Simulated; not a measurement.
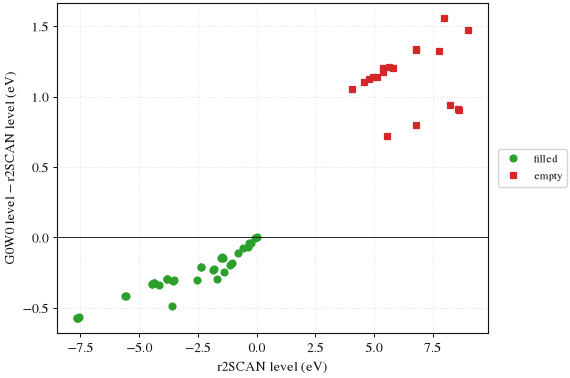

Change of each level from r2SCAN to G0W0 against its r2SCAN energy, both sets counted from their own valence top.

System: BN, space group Fmm2, 2 atoms in the primitive cell, relaxed with r2SCAN+rVV10; a = 3.94 Å, b = 2.50 Å, c = 3.52 Å, α = 79.76°, β = 38.62°, γ = 61.62°. Starting point: r2SCAN, built-in PAW set, no spin polarisation, no spin-orbit coupling, 6×6×6 k mesh, 500 eV cutoff, fixed occupations. Many-body step: G0W0 with empty bands 28, screening cutoff 80 eV and frequency treatment contour deformation.

What does G0W0 do to the gap?

Answer. Over the k points that were corrected, the smallest gap goes from 4.08 eV in r2SCAN ((−0.50, 0.33, −0.17) to T) to 5.13 eV in G0W0 ((−0.50, 0.33, −0.17) to T), a change of +1.05 eV (+26 %).

Is the correction a rigid shift of the empty levels?

Answer. Counted from the valence top, the lowest empty level moves by +1.21 eV at (−0.50, 0.33, −0.17), +1.05 eV at T and +1.14 eV at L; over the 19 points that were corrected the shifts run from +0.72 to +1.56 eV: a spread of 0.84 eV on a mean of 1.17 eV, so one scissor shift doesn't describe this level. Only two empty levels a point were corrected, so a higher one could drop under them. The top filled level also moves against the valence top, by −0.48 eV at (0.33, 0.00, −0.33).

Is the valence band stretched or squeezed?

Answer. Down to 7.7 eV under the top, the filled levels drop by about 0.07 eV more for each eV of depth, so the valence band is stretched by about 7 %.

| k point | r2SCAN direct gap (eV) | G0W0 direct gap (eV) |
| --- | --- | --- |
| (−0.50, 0.33, −0.17) | 5.66 | 6.87 |
| T | 5.78 | 7.12 |
| L | 6.20 | 7.51 |

The k mesh is coarse (spacing up to 0.51 Å⁻¹), so the values aren't converged. The PAW data sets were made with another functional. The usual form of BN is layered hexagonal. Bands, cutoffs and mesh are finite, so these values aren't at the basis limit.

The run behind this (2 atoms in its input) took 21 s (wall time) on 2 threads of Arm Neoverse V2, with a peak memory of 0.32 GiB. Command: `dft run input.yaml --threads 2 --pin off --max-ram 3686MiB --backend cpu --events-out ev --progress --plain --runs-dir out`. The host was shared, so the time is rough. The program was a development build.
